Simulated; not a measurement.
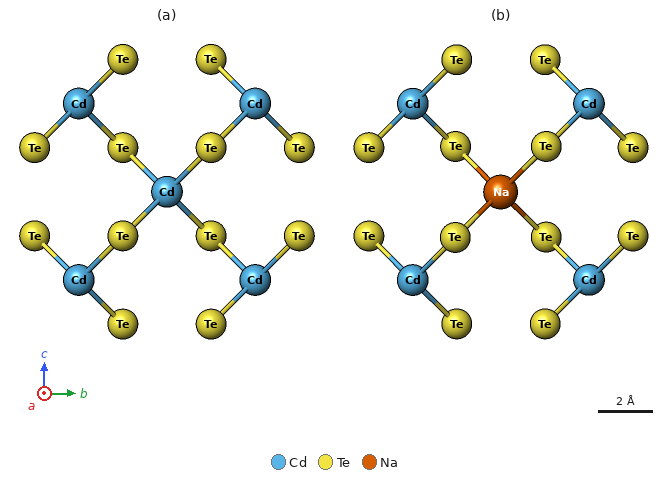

Left: perfect CdTe. Right: the same region with one point defect, after relaxing the atoms in a supercell of 54 sites. Style: ball-and-stick. Shown: the atoms within 6.0 Å of one point, in a slice 4.2 Å thick across the line of sight, along the a axis.

Computed with DFT PBE, scalar-relativistic, plane waves, PAW. Settings: plane-wave cutoff 420 eV; k-point mesh 2 × 2 × 2; occupations gaussian; smearing width 0.01 eV; no spin polarisation. The cell is small and the k-mesh coarse, so the numbers are rough. A uniform background neutralises the charged cell. The axes drawn are those of the host's conventional cell.

Question: What kind of defect was made?

Answer: A cadmium atom is replaced by sodium.

The charge state of the cell is −1.

Question: How does the lattice respond?

Answer: In the host the Cd atom has 4 Te at 2.87 Å; the Na atom ends with 4 Te at 2.95 Å. Of the host's atoms, a tellurium atom moves furthest from its site, by 0.10 Å.

Wall-clock times with 54 atoms in the input, where recorded: PBE single point, 19 s; PBE relaxation, 3.1 min. They ran on 8 threads of AMD EPYC 9R45 (Zen 5). This isn't a like-for-like benchmark. The machines were shared with other jobs. The program was a development build.
